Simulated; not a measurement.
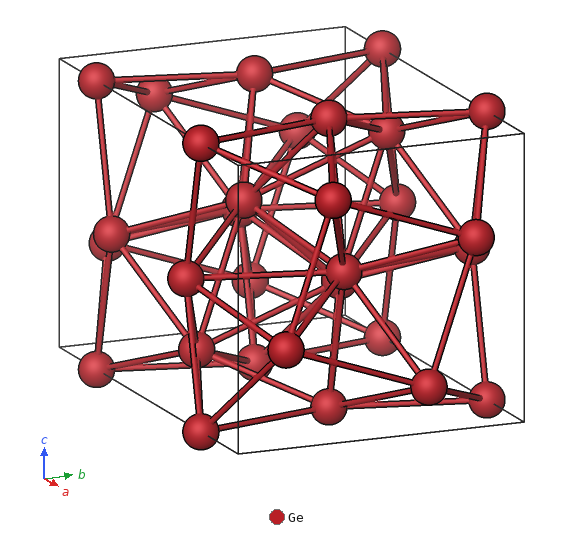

A ball-and-stick rendering, viewed slightly off an axis. The parallelepiped is the conventional unit cell.

The cell measures a = 8.425 Å, b = 5.826 Å, c = 5.586 Å, α = 90.00°, β = 90.00°, γ = 90.00°.

The composition is Ge.

Which of the Bravais lattices applies?

Base-centred orthorhombic.

Space group?

Cmce (No. 64), with Ge on 8d and Ge on 8f.

The cell started as a structure listed in the Materials Project. The cell was then strained or its atoms displaced on purpose. It was run through an electronic-structure code as a DFT input.

At this level of theory the cell isn't at rest (compressed, at 7 GPa), so its distances can differ from those at equilibrium, the more so the softer the solid.

The PBEsol single point behind this (8 atoms in its input) took 52 s (wall time) on one thread of Intel Xeon at 2.7 GHz, with a peak memory of 0.78 GiB. The host was shared, so the time is rough. The program was a development build.
